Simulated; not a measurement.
Ga23GeSe24 (cell with a defect)

Input file:

```
crystal:
  lattice:
    - [-11.2407157535, 0.0, 0.0]
    - [-5.6203578768, 5.4081918885, -8.1684585181]
    - [-5.6203578768, -7.5714686439, -8.1684585181]
  atoms:
    - { symbol: Ge, position: [0.258634777, 0.5871483157, 0.5622487969], spin: 0.2 }
    - { symbol: Ga, position: [0.9253014437, 0.5871483157, 0.5622487969] }
    - { symbol: Ga, position: [0.0919681103, 0.8371483157, 0.3122487969] }
    - { symbol: Ga, position: [0.258634777, 0.0871483157, 0.0622487969] }
    - { symbol: Ga, position: [0.5919681103, 0.5871483157, 0.5622487969] }
    - { symbol: Ga, position: [0.758634777, 0.8371483157, 0.3122487969] }
    - { symbol: Ga, position: [0.9253014437, 0.0871483157, 0.0622487969] }
    - { symbol: Ga, position: [0.4253014437, 0.8371483157, 0.3122487969] }
    - { symbol: Ga, position: [0.5919681103, 0.0871483157, 0.0622487969] }
    - { symbol: Ga, position: [0.0919681103, 0.3371483157, 0.8122487969] }
    - { symbol: Ga, position: [0.758634777, 0.3371483157, 0.8122487969] }
    - { symbol: Ga, position: [0.4253014437, 0.3371483157, 0.8122487969] }
    - { symbol: Ga, position: [0.9075138599, 0.1634560524, 0.6881828946] }
    - { symbol: Ga, position: [0.5741805265, 0.1634560524, 0.6881828946] }
    - { symbol: Ga, position: [0.7408471932, 0.4134560524, 0.4381828946] }
    - { symbol: Ga, position: [0.9075138599, 0.6634560524, 0.1881828946] }
    - { symbol: Ga, position: [0.2408471932, 0.1634560524, 0.6881828946] }
    - { symbol: Ga, position: [0.4075138599, 0.4134560524, 0.4381828946], spin: 0.2 }
    - { symbol: Ga, position: [0.5741805265, 0.6634560524, 0.1881828946] }
    - { symbol: Ga, position: [0.0741805265, 0.4134560524, 0.4381828946] }
    - { symbol: Ga, position: [0.2408471932, 0.6634560524, 0.1881828946] }
    - { symbol: Ga, position: [0.7408471932, 0.9134560524, 0.9381828946] }
    - { symbol: Ga, position: [0.4075138599, 0.9134560524, 0.9381828946] }
    - { symbol: Ga, position: [0.0741805265, 0.9134560524, 0.9381828946] }
    - { symbol: Se, position: [0.1869183888, 0.8374841019, 0.4553457871], spin: 0.2 }
    - { symbol: Se, position: [0.8535850555, 0.8374841019, 0.4553457871] }
    - { symbol: Se, position: [0.0202517222, 0.0874841019, 0.2053457871] }
    - { symbol: Se, position: [0.1869183888, 0.3374841019, 0.9553457871] }
    - { symbol: Se, position: [0.5202517222, 0.8374841019, 0.4553457871] }
    - { symbol: Se, position: [0.6869183888, 0.0874841019, 0.2053457871] }
    - { symbol: Se, position: [0.8535850555, 0.3374841019, 0.9553457871] }
    - { symbol: Se, position: [0.3535850555, 0.0874841019, 0.2053457871] }
    - { symbol: Se, position: [0.5202517222, 0.3374841019, 0.9553457871] }
    - { symbol: Se, position: [0.0202517222, 0.5874841019, 0.7053457871], spin: 0.2 }
    - { symbol: Se, position: [0.6869183888, 0.5874841019, 0.7053457871] }
    - { symbol: Se, position: [0.3535850555, 0.5874841019, 0.7053457871], spin: 0.2 }
    - { symbol: Se, position: [0.4792663076, 0.49641153, 0.2117225214] }
    - { symbol: Se, position: [0.1459329743, 0.49641153, 0.2117225214] }
    - { symbol: Se, position: [0.312599641, 0.74641153, 0.9617225214] }
    - { symbol: Se, position: [0.4792663076, 0.99641153, 0.7117225214] }
    - { symbol: Se, position: [0.812599641, 0.49641153, 0.2117225214] }
    - { symbol: Se, position: [0.9792663076, 0.74641153, 0.9617225214] }
    - { symbol: Se, position: [0.1459329743, 0.99641153, 0.7117225214] }
    - { symbol: Se, position: [0.6459329743, 0.74641153, 0.9617225214] }
    - { symbol: Se, position: [0.812599641, 0.99641153, 0.7117225214] }
    - { symbol: Se, position: [0.312599641, 0.24641153, 0.4617225214] }
    - { symbol: Se, position: [0.9792663076, 0.24641153, 0.4617225214] }
    - { symbol: Se, position: [0.6459329743, 0.24641153, 0.4617225214] }
  host:
    lattice:
      - [1.8734526256, 1.0816383777, 8.1684585181]
      - [-1.8734526256, 1.0816383777, 8.1684585181]
      - [0.0, -2.1632767554, 8.1684585181]
    atoms:
      - { symbol: Ga, position: [0.9502009624, 0.9502009624, 0.9502009624] }
      - { symbol: Ga, position: [0.0494536843, 0.0494536843, 0.0494536843] }
      - { symbol: Se, position: [0.2357233703, 0.2357233703, 0.2357233703] }
      - { symbol: Se, position: [0.4306219829, 0.4306219829, 0.4306219829] }
basis:
  ecutwfc: 420
  xc_grid: 2
kpoints:
  mp_grid: { grid: [2, 2, 2], shift: [0.0, 0.0, 0.0] }
hamiltonian:
  xc: pbesol
scf:
  occupations: { method: gaussian, width: 0.01 }
output:
  forces: true
  stress: false
  eigenvalues: true
  populations: true
  charged_corrections: { defect_position: [0.25863478, 0.58714832, 0.5622488] }
  write_density: true
  write_potential: true
  elf: true
  volumetric_format: npy
magnetization:
  spin_polarized: true
relax:
  adjacent_minimum: "off"
  f_tol: 0.025
  max_steps: 45
```

Launched as:

```sh
dft run input.yaml --threads 4 --pin off --max-ram 10240MiB --backend cpu --events-out ev --progress --plain --runs-dir out
```

The fields are those of the run's last geometry, not of the input's.

The program warned that a starting moment wasn't kept; spin-polarised, but the moments vanished.

All numbers below come from an electronic-structure code, DFT PBEsol, scalar-relativistic, plane waves, PAW.

What can the converged valence pseudo-density and electron localisation function tell about the bonding?

Ga–Se (2.48 Å): ρ at the midpoint is about 0.48 e/Å³; the ELF is about 0.70 at the midpoint.
Ge–Se (2.49 Å): ρ is about 0.5 e/Å³ halfway; the ELF is about 0.70 at the midpoint.

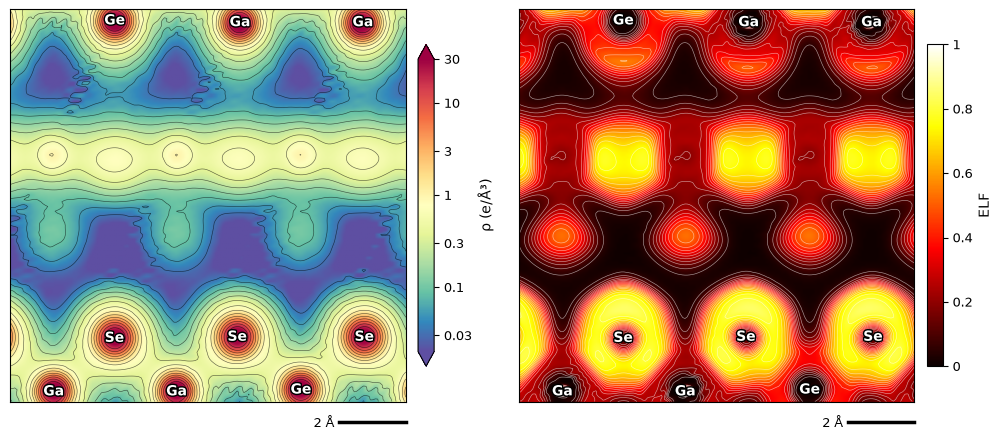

Computed valence pseudo-density and electron localisation function on the (010) plane of the calculation cell, in this order. Atoms just off the plane (Ga, 0.7 Å away and Se, 0.9 Å away) can leave unmarked features too.

In a PAW calculation such maps are meaningful between the atoms, not at the nuclei.

Time and hardware: the PBEsol relaxation behind this (48 atoms in its input) needed 25 min of wall time on 4 threads of Intel Xeon at 2.5 GHz (Skylake/Cascade Lake), with a peak memory of 7.3 GiB. The machine was shared, so the time is rough. The program was a development build.
